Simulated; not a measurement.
**TiC: density, localisation and related maps**

Input file:

```
crystal:
  lattice:
    - [0.0, 4.3327798708, -4.3327798708]
    - [4.3327798708, 4.3327798708, 0.0]
    - [4.3327798708, 0.0, -4.3327798708]
  atoms:
    - { symbol: Ti, position: [0.0, 0.0, 0.5] }
    - { symbol: Ti, position: [0.0, 0.5, 0.5] }
    - { symbol: Ti, position: [0.5, 0.0, 0.5] }
    - { symbol: Ti, position: [0.5, 0.5, 0.5] }
    - { symbol: Ti, position: [0.0, 0.0, 1.0] }
    - { symbol: Ti, position: [0.0, 0.5, 1.0] }
    - { symbol: Ti, position: [0.5, 0.0, 1.0] }
    - { symbol: Ti, position: [0.5, 0.5, 1.0] }
    - { symbol: C, position: [0.25, 0.75, 0.25] }
    - { symbol: C, position: [0.25, 0.25, 0.25] }
    - { symbol: C, position: [0.75, 0.75, 0.25] }
    - { symbol: C, position: [0.75, 0.25, 0.25] }
    - { symbol: C, position: [0.25, 0.75, 0.75] }
    - { symbol: C, position: [0.25, 0.25, 0.75] }
    - { symbol: C, position: [0.75, 0.75, 0.75] }
    - { symbol: C, position: [0.75, 0.25, 0.75] }
basis:
  ecutwfc: 420
  xc_grid: 2
kpoints:
  mp_grid: { grid: [5, 5, 5], shift: [0.0, 0.0, 0.0] }
hamiltonian:
  xc: pbe
scf:
  occupations: { method: gaussian, width: 0.1 }
output:
  forces: true
  stress: true
  eigenvalues: true
  write_density: true
  write_potential: true
  elf: true
  volumetric_format: npy
```

Command:

```sh
dft run input.yaml --threads 4 --pin off --max-ram 10240MiB --backend cpu --events-out ev --progress --plain --runs-dir out
```

Space group Fm-3m; a cell that goes back to a database of computed crystals (as listed there, or changed since), not necessarily the ambient phase; computed without spin polarisation.

Level of theory: DFT PBE, scalar-relativistic, plane waves, PAW.

Core electrons are frozen (PAW), and the valence fields are smoothed inside the atomic spheres.

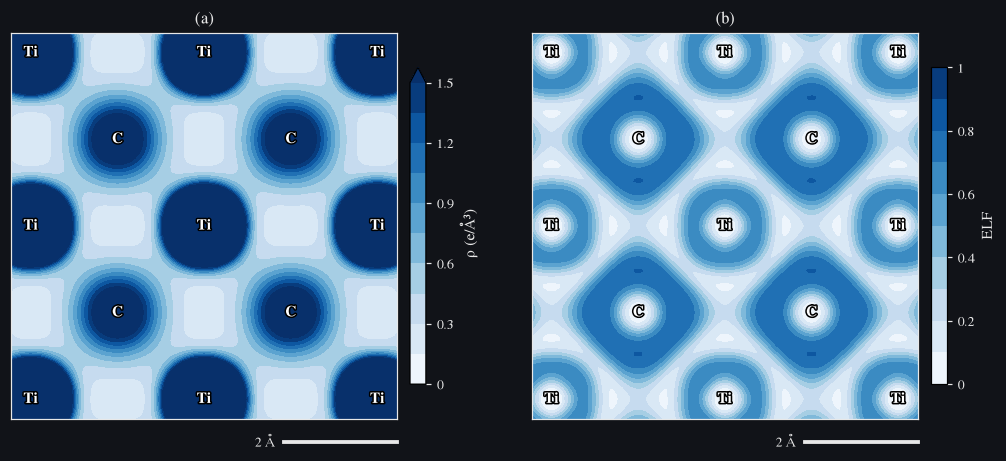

Figure 1. (a) valence electron density; (b) ELF on the (110) plane of the calculation cell.

**What do the fields say about this system?**

The section cuts through Ti and C sites. Ti–C (2.17 Å): the density is about 0.51 e/Å³ at the midpoint; the ELF peaks at about 0.80 in the valence shell of C, 0.7 Å from its nucleus, and is about 0.30 at the midpoint. Between the atoms the lowest density in this plane is 0.2 e/Å³. The features right at Ti lie inside the PAW spheres, where the map follows smoothed inner orbitals and isn't to be read closely.

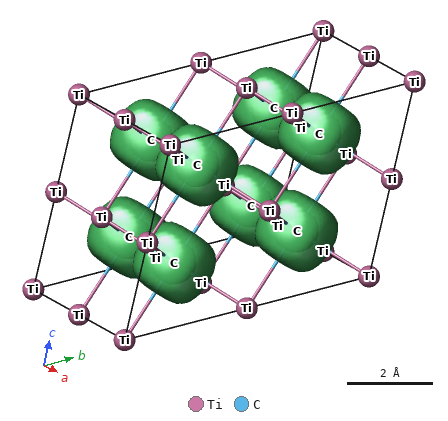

Figure 2. Isosurface of the ELF at 0.7 (green), seen slightly off an axis. Core shells and regions of very low density are left out. Sticks mark near contacts.

**What do the ELF domains correspond to?**

The ELF exceeds this value in eight regions wrapped around C (the valence shell of each), counted in one cell of 16 atoms. Regions shared between cells count once.

**Metal or insulator at this level of theory?**

It is gapless in this calculation (a metal or semimetal).

Run time: a run of the PBE single point behind this (16 atoms in its input) took 6.1 s (wall time) on 4 threads of Intel Xeon at 2.5 GHz (Skylake/Cascade Lake), with a peak memory of 0.71 GiB. The host was shared, and the program was a development build.
